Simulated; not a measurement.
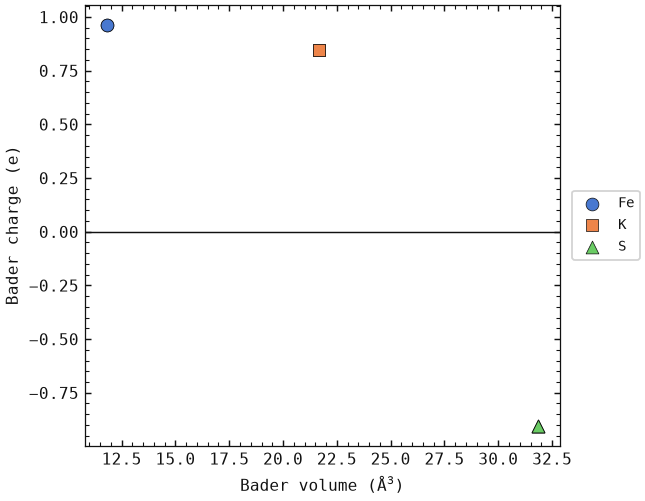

Describe the figure.

Bader charges of the atoms (positive: electrons lost), against the volumes of their basins. System: KFeS₂, space group C2/c, 8 atoms in the cell, a database entry, rescaled. DFT with r2SCAN, PAW plane waves, spin-polarised, 3×3×4 k mesh, 500 eV cutoff, Fermi-Dirac smearing of 0.14 eV.

The Bader charges are Fe +0.96 e, K +0.84 e and S −0.90 e. Summed over the cell, Fe gives up most (1.9 e) and S takes most (3.6 e). S has the largest basins, 31.9 Å³ on average, and Fe the smallest, 11.8 Å³.

This magnetic state lies 128 meV an atom above the lowest one found.

Timing: the run behind this (8 atoms in its input) took 3 min of wall time on one thread (processor not recorded). The program was a development build.
